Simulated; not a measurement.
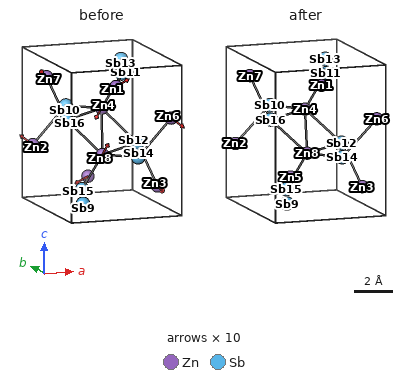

The structure of a crystal of ZnSb (built on the database_61 type) before (left) and after (right) a relaxation, at one scale. The red arrows give the displacements (the part carried along by the change of the cell is left out), 10 times their true length.

Style: ball-and-stick. Shown: the cell of the calculation, slightly off an axis.

Case: structure reported for this formula (Pbca, No. 61).

All numbers below come from DFT r2SCAN, scalar-relativistic, plane waves, PAW. Settings: plane-wave cutoff 500 eV; k-point mesh 6 × 6 × 6; occupations gaussian; smearing width 0.02 eV; no spin polarisation; cell and atoms relaxed; force threshold 0.01 eV/Å; at most 80 steps.

Question: What changed between the two?

Answer: The energy falls by 5.5 meV per atom in 5 accepted moves (6 points after the start). Largest force component: 0.17 eV/Å at the start, 0.0039 eV/Å at the end. The pressure goes from 0.08 to −0.01 GPa. At 1 point the geometry stayed and the basis and grid were re-selected for the new cell (energy shift of less than 0.05 meV per atom at most each time). The largest moves relative to the cell, 0.095 Å, are those of 8 atoms (Zn1, Zn2, Zn3, Zn4 and others). Zn5 goes along [−3 2 −2]. Largest moves by element: Zn 0.095 Å, Sb 0.009 Å. The volume changes by +0.2 %, with a 6.218 → 6.221 Å (+0.1 %), b 7.741 → 7.729 Å (−0.2 %), c 8.115 → 8.139 Å (+0.3 %). Near-neighbour distances that change, for instance: Zn1–Zn5 2.819 → 2.655 Å, Zn1–Sb13 2.940 → 2.858 Å, Zn1–Sb11 2.638 → 2.663 Å, Zn1–Sb10 2.658 → 2.676 Å. Bond angles that change, for instance: Zn1–Zn5–Sb9 57.3° → 60.3°, Sb9–Zn5–Sb13 120.8° → 123.8°, Zn2–Sb14–Zn6 59.2° → 56.2°. The space group stays Pbca (No. 61). Cost: 5.3 min on 4 threads of Intel(R) Xeon(R) 6975P-C (Granite Rapids) (shared host), peak memory 4.1 GiB.
